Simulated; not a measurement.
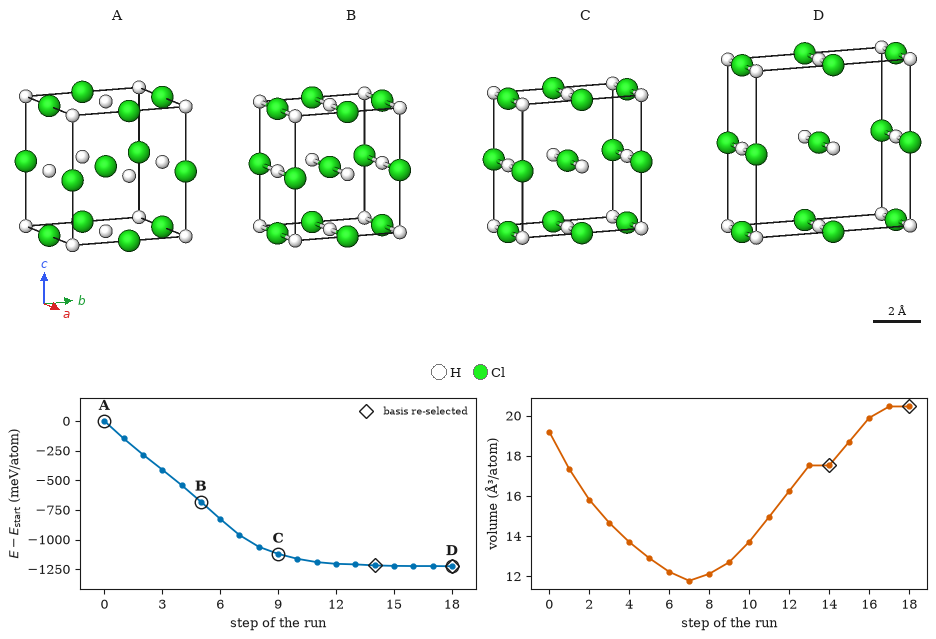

Frames of a relaxation of a crystal of HCl (set up in Fmmm) (coarse preliminary run), marked on the history of the run. Style: ball-and-stick. Shown: the conventional cell (4 times the calculation's cell), slightly off an axis. Lengths and directions refer to the drawn axes.

The calculation used an electronic-structure code, DFT PBEsol, scalar-relativistic, plane waves, PAW. Set-up: plane-wave cutoff 420 eV; k-point mesh 6 × 6 × 6; occupations gaussian; smearing width 0.1 eV; no spin polarisation; cell and atoms relaxed; force threshold 0.05 eV/Å; at most 80 steps.

Question: Describe the path.

Answer: Over 16 accepted moves (18 points after the start) the energy falls by 1225 meV per atom. All forces vanish by symmetry, so only the cell relaxes. Pressure: −10.79 GPa at the start and 0.08 GPa at the end. The SCF was repeated twice at an unchanged geometry on a basis and grid sized afresh for the cell, which shifted the energy by 8.6 meV per atom at most. The atoms keep their places relative to the cell (all moves are under 0.005 Å). Cell: a 5.030 → 3.070 Å (−39.0 %), b 5.350 → 7.271 Å (+35.9 %), c 5.710 → 7.333 Å (+28.4 %). Volume +6.5 %. Some distances before and after: Cl–H 2.515 → 1.535 Å. New near contacts form, among them: Cl–H (2.52 → 1.53 Å). The space group, which depends on the tolerance, stays Fmmm (No. 69). Energy changes below include the shifts from bases selected anew. From step 0 to 5: volume −32.8 %, energy −681 meV per atom. From step 5 to 9: volume −1.6 %, energy −440 meV per atom. From step 9 to 18: volume +61.1 %, energy −105 meV per atom.

A run of the PBEsol cell relaxation behind this (2 atoms in its input) took 17 s of wall time on one thread of Arm Neoverse V2, with a peak memory of 0.3 GiB. Command: `dft run input.yaml --threads 1 --pin off --max-ram 3072MiB --backend cpu --events-out ev --progress --plain --runs-dir out`. The host was shared, and the program was a development build.
